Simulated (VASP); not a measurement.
System: CsCl-type AgCl, space group Pm-3m, 2 atoms in the cell; cubic a = 3.434 Å. Starting point: HSE06, VASP PAW PBE potentials, release 64 (Ag_GW, Cl_GW), no spin polarisation, no spin-orbit coupling, 4×4×4 k mesh, 450 eV cutoff, Gaussian smearing of 0.01 eV (VASP). Many-body step: G0W0 with cutoff of the response function 100 eV, frequency points 64, empty bands 91 and GW iterations 1.

In HSE06 the smallest gap over these k points is 2.02 eV, with direct gaps of 3.47 eV at Γ, 5.05 eV at M and 6.34 eV at X.

> What does G0W0 give?

Over the k points that were corrected, the smallest gap goes from 2.02 eV in HSE06 (X to Γ) to 2.43 eV in G0W0 (X to Γ), a change of +0.41 eV (+21 %). Counted from the valence top, the lowest empty level moves by +0.41 eV at Γ, +0.45 eV at M and +0.42 eV at X; over the 10 points that were corrected the shifts run from +0.41 to +0.55 eV: a spread of 0.14 eV on a mean of 0.47 eV, so one scissor shift describes this level only roughly. The top filled level also moves against the valence top, by −0.13 eV at (0.25, 0.25, 0.25). The quasiparticle weight (renormalisation factor) lies between 0.77 and 0.82 for the top filled and first empty levels.

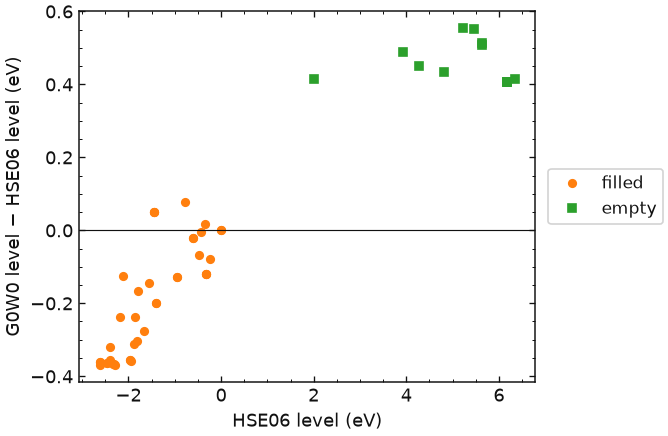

Change of each level from HSE06 to G0W0 against its HSE06 energy, both sets counted from their own valence top.

| k point | HSE06 direct gap (eV) | G0W0 direct gap (eV) |
| --- | --- | --- |
| Γ | 3.47 | 3.83 |
| M | 5.05 | 5.42 |
| X | 6.34 | 6.75 |

The k mesh is coarse (spacing up to 0.46 Å⁻¹), so the values aren't converged, least of all with exact exchange. Bands, screening cutoff and mesh are small and nothing is extrapolated, so the quasiparticle values aren't converged. The PAW data sets were made with another functional. The usual form of AgCl is rocksalt.

The VASP run behind this (2 atoms in its input) took 15 min of wall time on one MPI rank of Intel Xeon Platinum 8488C (Sapphire Rapids). The command was `mpirun -np 1 vasp_std > vasp.out`. The host was shared, so the time is rough.
